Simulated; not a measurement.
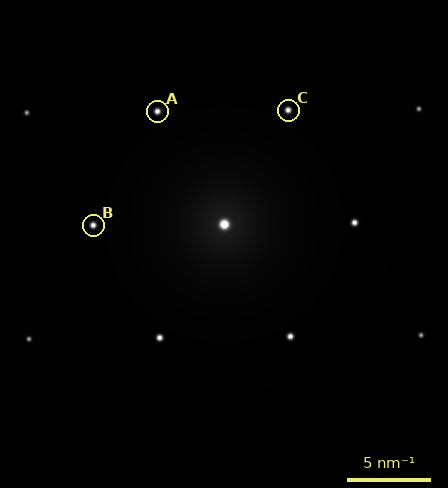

Computed electron diffraction pattern, 200 kV, single scattering only, B = 0.5 Å². The zone axis points towards the electron source and the pattern is seen from the source side.

The sample is Rh, space group Fm-3m (No. 225), a = 3.59 Å. Structure: the input geometry of an electronic-structure calculation (not necessarily at equilibrium).

```cif
data_structure
_symmetry_space_group_name_H-M 'Fm-3m'
_symmetry_Int_Tables_number 225
_cell_length_a 3.5910
_cell_length_b 3.5910
_cell_length_c 3.5910
_cell_angle_alpha 90.000
_cell_angle_beta 90.000
_cell_angle_gamma 90.000
_cell_volume 46.31
loop_
_atom_site_label
_atom_site_type_symbol
_atom_site_symmetry_multiplicity
_atom_site_Wyckoff_symbol
_atom_site_fract_x
_atom_site_fract_y
_atom_site_fract_z
_atom_site_occupancy
Rh1 Rh 4 a 0.00000 0.00000 0.00000 1
```

Spot A is indexed -2 0 2 and spot B 0 -2 2.

What are the indices of the remaining marked spot?

Answer. C = A − B = -2 2 0 (d = 1.270 Å).

Give [uvw].

Answer. The cross product of A and B is parallel to [111]; every spot obeys hu + kv + lw = 0.

What are the spacings of A and B and the angle between them?

Answer. d(A) = 1.270 Å, d(B) = 1.270 Å, and the angle is 60.0°.

Cost: the run behind this needed 0.67 s (wall time) on 2 threads of Arm Neoverse V1, with a peak memory of 0.26 GiB. Launch command: `dft run input.yaml --threads 2 --pin off --max-ram 5120MiB --backend cpu --events-out ev --progress --plain --runs-dir out`. The host was shared, so the time is rough. The program was a development build.
